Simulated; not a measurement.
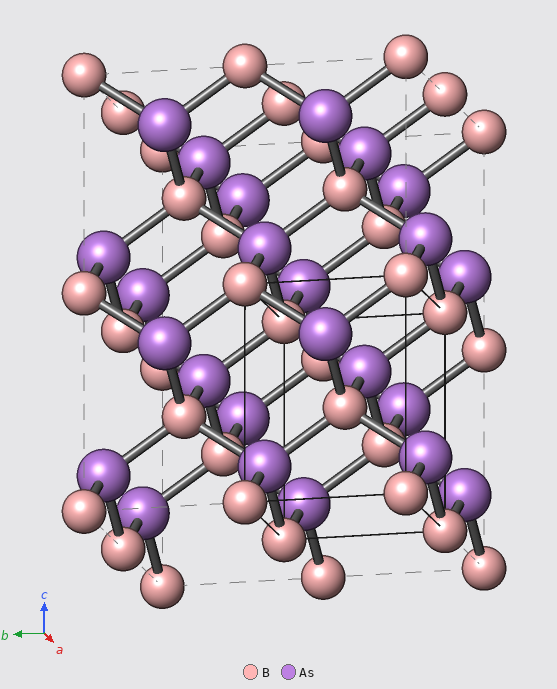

Drawn in the ball-and-stick manner and seen from a general direction. A block of 2×2×2 cells is shown, with one conventional unit cell in solid outline.

BAs, space group I-4m2 (No. 119), a = 3.24 Å, b = 3.24 Å, c = 4.39 Å, α = 90.00°, β = 90.00°, γ = 90.00°.

All computed values are from DFT LDA, scalar-relativistic, plane waves, PAW. Settings: a kinetic-energy cutoff of 420 eV, k-points about 0.24 Å⁻¹ apart, Gaussian smearing of 0.05 eV, no spin polarisation.

How large a gap does the method give, if there is one?

Answer. A semiconductor at this level, with a gap of 0.28 eV on the k-mesh (the true edges may lie between mesh points, so the gap can be somewhat smaller).

How far is the cell from zero pressure?

Answer. The computed pressure is 26.4 GPa (compressed: it would expand). The stress isn't hydrostatic: its largest component is 32.6 GPa in size.

Origin of the cell: a structure as deposited in the Crystallography Open Database. The cell was then strained or its atoms displaced on purpose. It went into a calculation with the program.

At this level of theory the cell isn't at rest (compressed, at 26 GPa), so its distances can differ from those at equilibrium, the more so the softer the solid.

Cost: the LDA single point behind this (2 atoms in its input) took 2.4 s of wall time on one thread of Arm Neoverse V2, with a peak memory of 0.31 GiB. Command: `dft run input.yaml --threads 1 --pin off --max-ram 2560MiB --backend cpu --events-out ev --progress --plain --runs-dir out`. The host was shared, so the time is rough. The program was a development build.
